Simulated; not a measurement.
Consider this structure.

```cif
data_structure
_symmetry_space_group_name_H-M 'F m -3 m'
_symmetry_Int_Tables_number 225
_cell_length_a 3.9478
_cell_length_b 3.9478
_cell_length_c 3.9478
_cell_angle_alpha 90.000
_cell_angle_beta 90.000
_cell_angle_gamma 90.000
_cell_volume 61.53
loop_
_atom_site_label
_atom_site_type_symbol
_atom_site_symmetry_multiplicity
_atom_site_Wyckoff_symbol
_atom_site_fract_x
_atom_site_fract_y
_atom_site_fract_z
_atom_site_occupancy
Pt1 Pt 4 a 0.00000 0.00000 0.00000 1
```

> Characterise the structure given above.

The element is platinum. It belongs to space group Fm-3m (No. 225) and has a face-centred cubic lattice. Among the common structure types it is face-centred cubic (Cu type). The cell holds four atoms. The coordination shell of Pt holds twelve Pt in a cuboctahedral arrangement at 2.79 Å. The bonds build a three-dimensional framework.

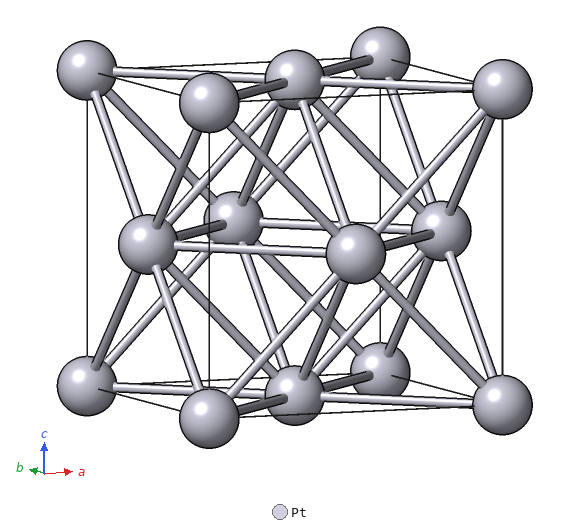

The figure gives a ball-and-stick picture of the atoms, viewed slightly off an axis. The conventional unit cell is outlined; an atom on or near a face, edge or corner is repeated at each equivalent position.

The structure was taken from a structure based on an entry of the Crystallography Open Database. The cell was then strained or its atoms displaced on purpose. It went into a calculation with the program.

At this level of theory the cell isn't at rest (stretched, at -5 GPa), so its distances can differ from those at equilibrium, the more so the softer the solid.

Run time: the PBEsol single point behind this took 2 s on one thread of Intel Xeon Platinum 8488C (Sapphire Rapids), with a peak memory of 0.38 GiB. Command: `dft run input.yaml --threads 1 --pin off --max-ram 3072MiB --backend cpu --events-out ev --progress --plain --runs-dir out`. The host was shared with other jobs. The program was a development build.
